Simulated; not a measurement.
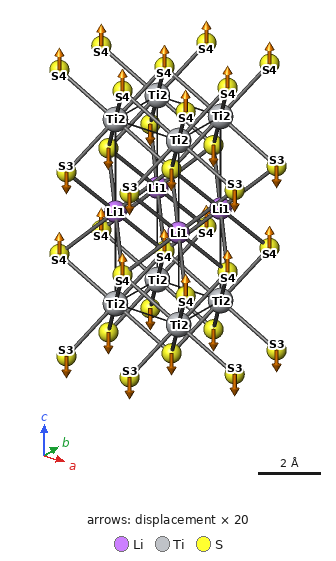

A relaxation of crystalline LiTiS2 (set up in P-3m1). The starting structure is drawn; orange arrows show the displacements (the part carried along by the change of the cell is left out), 20 times their true length.

The picture is a ball-and-stick view of the cell of the calculation, seen slightly off an axis.

Theory: DFT PBE+D3(BJ), scalar-relativistic, plane waves, PAW. Settings: plane-wave cutoff 420 eV; k-point mesh 15 × 15 × 8; occupations gaussian; smearing width 0.1 eV; no spin polarisation; cell and atoms relaxed; force threshold 0.01 eV/Å; at most 80 steps.

### Which element moves most?

Sulfur: up to 0.038 Å, against 0.000 Å for titanium.

### Describe the change and its energy.

The largest moves relative to the cell, 0.038 Å, are those of S3 and S4. S4 goes along +c. Ti and Li stay in place. The volume changes by −5.3 %, with a = b 3.438 → 3.378 Å (−1.8 %), c 6.175 → 6.061 Å (−1.8 %). Among the contacts that change: Li1–S3 2.564 → 2.495 Å, Ti2–S3 2.466 → 2.445 Å. The space group stays P-3m1 (No. 164). After 3 accepted moves (4 points after the start) the energy has fallen by 10.2 meV per atom. The largest force component goes from 0.079 to 0.00052 eV/Å. Pressure: −3.44 GPa at the start and 0.00 GPa at the end. The SCF was repeated once at an unchanged geometry on a basis and grid sized afresh for the cell, which shifted the energy by 0.1 meV per atom at most. Cost: 60 s on 1 thread of Arm Neoverse V1 (shared host), peak memory 0.48 GiB.
